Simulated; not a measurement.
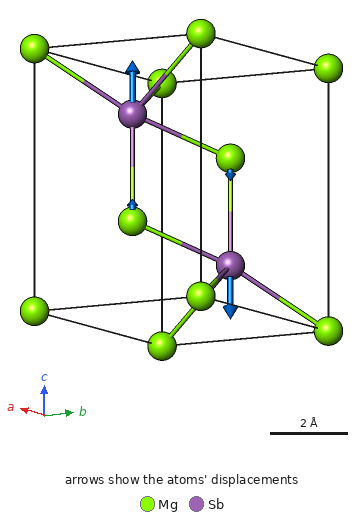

One vibrational mode of crystalline Mg$_{3}$Sb$_{2}$ at the zone centre. The blue arrows give the relative displacements of the atoms. Style: ball-and-stick. Shown: the cell of the calculation, from a free direction.

Method: DFT PBEsol, scalar-relativistic, plane waves, PAW.

Input file:
```yaml
crystal:
  lattice:
    - [4.550336197, 0.0, 0.0]
    - [-2.2751680985, 3.9407067424, 0.0]
    - [0.0, 0.0, 7.1819798393]
  atoms:
    - { symbol: Mg, position: [0.3333333333, 0.6666666667, 0.6325503344] }
    - { symbol: Mg, position: [0.6666666667, 0.3333333333, 0.3674496656] }
    - { symbol: Mg, position: [0.0, 0.0, 0.0] }
    - { symbol: Sb, position: [0.3333333333, 0.6666666667, 0.2241893187] }
    - { symbol: Sb, position: [0.6666666667, 0.3333333333, 0.7758106813] }
basis:
  ecutwfc: 420
kpoints:
  mp_grid: { grid: [12, 12, 6] }
hamiltonian:
  xc: pbesol
scf:
  occupations: { method: gaussian, width: 0.01 }
output:
  eigenvalues: true
phonons:
  method: dfpt
  eigenvectors: true
```

Command:
```bash
dft run input.yaml --threads 2 --pin off --max-ram 7168MiB --backend cpu --events-out ev --progress --plain --runs-dir out
```

Frequencies are those without the non-analytic (LO–TO) term.

Q: What mode is this, and where does it lie in the spectrum?

A: This is the A₁g mode at 116 cm⁻¹, optical level 2 of 8, counted from below, Raman-active by symmetry. The Mg (1a) atoms stay at rest; all motion is along c; atoms of one kind move against one another, with no net shift of any sublattice; the kinetic energy is shared as Sb 99 %, Mg 1 %.

The PBEsol phonon run behind this took 6.9 min (wall time) on 2 threads of Arm Neoverse V1, with a peak memory of 3.1 GiB. The host was shared, so the time is rough. The program was a development build.
